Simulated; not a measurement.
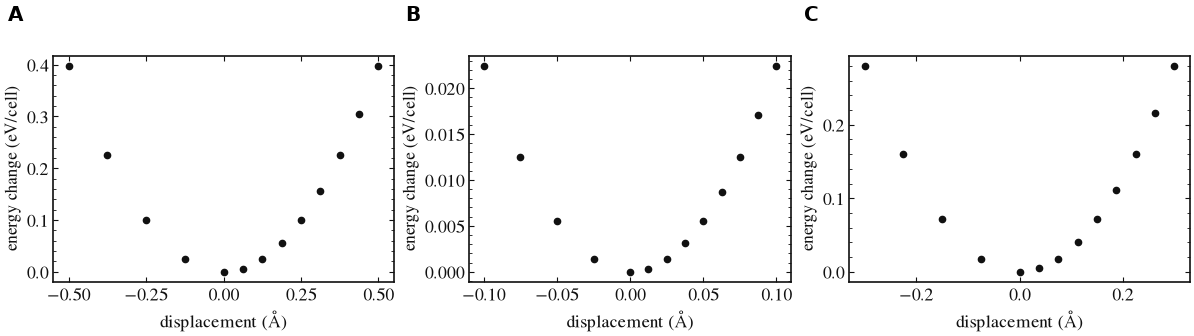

Each panel shows the energy change against displacement for one of these solids: HfRu, Pm-3m (No. 221), 16.8 Å³/atom, moved element Ru, direction [-1.0, 0.0, 0.0]; ZnAg, Pm-3m (No. 221), 15.7 Å³/atom, moved element Ag, direction [0.0, 0.0, 1.0]; ZnCu, Pm-3m (No. 221), 12.8 Å³/atom, moved element Zn, direction [-0.57735, -0.57735, -0.57735].

Calculation: all atoms of one element of a crystal moved along a line, all else fixed, by plane-wave density functional theory with PAW datasets, free energies less that of the undisturbed cell, pressure positive in compression; scalar-relativistic. Level: PBEsol, no spin polarisation.

Q: Match the panels to the solids.

A: A is ZnAg (energy change from 0.0000 eV/cell to 0.3974 eV/cell); B is ZnCu (energy change from 0.0000 eV/cell to 0.0224 eV/cell); C is HfRu (energy change from 0.0000 eV/cell to 0.2798 eV/cell).

For HfRu, limits of the calculation: reference crystal is not relaxed.

For ZnAg, limits of the calculation: reference crystal is not relaxed.

For ZnCu, limits of the calculation: reference crystal is not relaxed.

Time and hardware: 27 of the runs behind this (PBEsol single point; inputs of 2 atoms) took 7.4 to 31 s of wall time each (median 23 s), on one thread of various Arm Neoverse processors. The hosts were shared, and the program was a development build.
